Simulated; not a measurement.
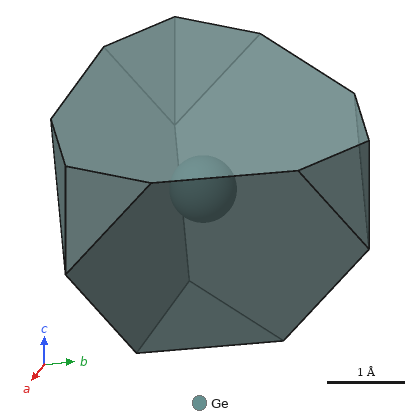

The polyhedron is the computed Voronoi (Dirichlet) cell of the central atom: each face lies in the plane that bisects the line to a neighbour. Central atom: Ge (4f) in Ge; faces take the colour of the neighbour behind them. Origin: coordinates from a relaxation with DFT r2SCAN, scalar-relativistic, plane waves, PAW.

Ge, space group P6_3/mmc (No. 194), a = 3.996 Å, b = 3.996 Å, c = 6.603 Å, α = 90.00°, β = 90.00°, γ = 120.00°

```json
{"site": "Ge", "Wyckoff": "4f", "x": "0.6667", "y": "0.3333", "z": "0.0630"}
```

> How many faces does the cell have, and of which kinds?

11 faces, index ⟨7,0,0,3,0,0,1⟩.

> What is the volume of this Voronoi cell?

22.8 Å³, equal to the mean volume per atom.

Run time: a run of the r2SCAN cell relaxation behind this (4 atoms in its input) took 56 s of wall time on one thread of Intel Xeon 6975P-C (Granite Rapids), with a peak memory of 0.73 GiB. The host was shared with other jobs. The program was a development build.
